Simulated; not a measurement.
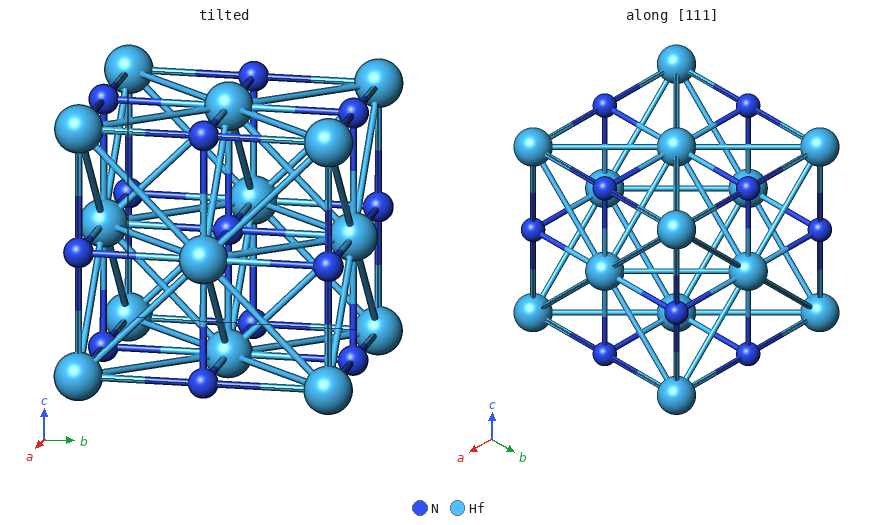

Ball-and-stick representation of a periodic structure, projected slightly off an axis and along [111]. The frame is the drawn cell (a repeat of the simulation cell); atoms at its boundary are shown with their periodic copies.

Summary of the structure:

The compound is HfN. Strictly the space group is R-3m (No. 166, within 0.01 Å). It is a distorted form of a face-centred cubic structure, space group Fm-3m (No. 225) within 0.25 Å: rock salt (NaCl type). Counting shared atoms by their share gives 4 Hf, 4 N, or 8 atoms.

Provenance: a structure as deposited in the Crystallography Open Database. The cell was then strained or its atoms displaced on purpose. An electronic-structure calculation with the program was run on it.

At this level of theory the run's own cell isn't at rest (compressed, at 6 GPa), so its distances can differ from those at equilibrium, the more so the softer the solid.

Run time: the run behind this (2 atoms in its input) took 31 s on one thread of Arm Neoverse V1, with a peak memory of 0.72 GiB. The host was shared, and the program was a development build.
